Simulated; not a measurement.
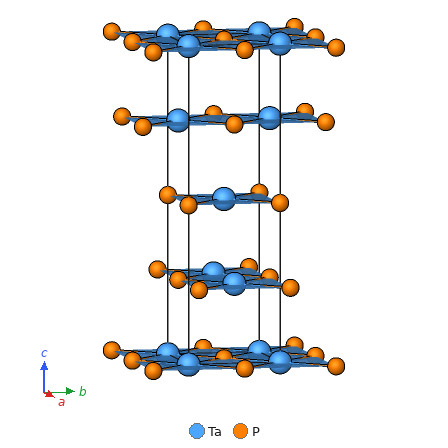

System: TaP, space group I4_1/amd (No. 141). The picture shows the conventional cell.

Structure:
```
Ta P
1.0
    -1.66500    1.66500    5.69500
     1.66500   -1.66500    5.69500
     1.66500    1.66500   -5.69500
Ta P
2 2
Cartesian
  0.0000 0.0000 0.0000
  0.0000 1.6650 2.8475
  0.0000 0.0000 5.6950
  1.6650 0.0000 2.8475
```

Method: periodic Kohn-Sham DFT of a crystal at fixed atoms, scaled to the stated factor times the given cell; pressure positive in compression. Level: PBEsol.

```csv
setting,value
method,frozen-core PAW
relativity,scalar
k mesh,17×17×17
occupations,Fermi–Dirac
smearing width,0.05 eV
wave cutoff,420 eV
PAW set,soft_2
```

V(given) is 15.79 Å³/atom.

Describe the result: the pressure and largest field gradient Vzz against V/V(given). The V/V(given) takes the values 0.96, 0.99, 1.00, 1.02, 1.06.

The pressure falls from 22.5 GPa at V/V(given) 0.96 to 0.7 GPa at 1.06. The largest field gradient Vzz falls from 27.343 1e21 V/m² at V/V(given) 0.96 to 24.430 1e21 V/m² at 1.06.

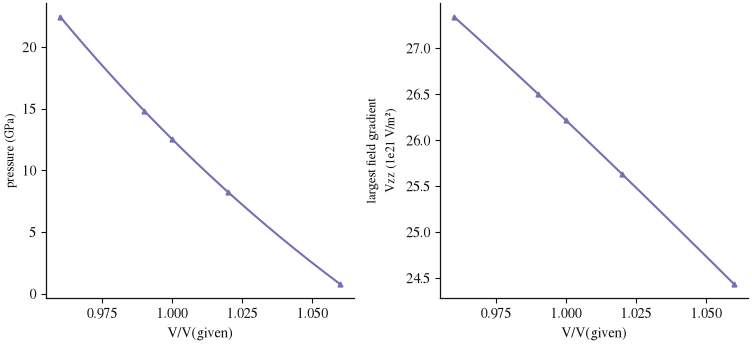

Caveats: PAW files made with PBE; field gradient without spin-orbit coupling on heavy atoms; no gap: field gradients move with the k mesh; no spin-orbit coupling on heavy atoms; the volumes run don't bracket the minimum of the energy, so any equilibrium value is extrapolated; the atomic fractions, and in a volume scan the shape, are frozen while scaling, which makes layered, chain and framework solids too stiff.

Run times: 5 timed runs behind this (inputs of 4 atoms) took 43 s to 3.7 min of wall time each (median 48 s), on one thread of Arm Neoverse V1 or Intel Xeon at 2.5 GHz (Skylake/Cascade Lake). Launch command: `dft run input.yaml --threads 1 --pin off --max-ram 4096MiB --backend cpu --events-out ev --progress --plain --runs-dir out`. The hosts were shared, and the program was a development build.
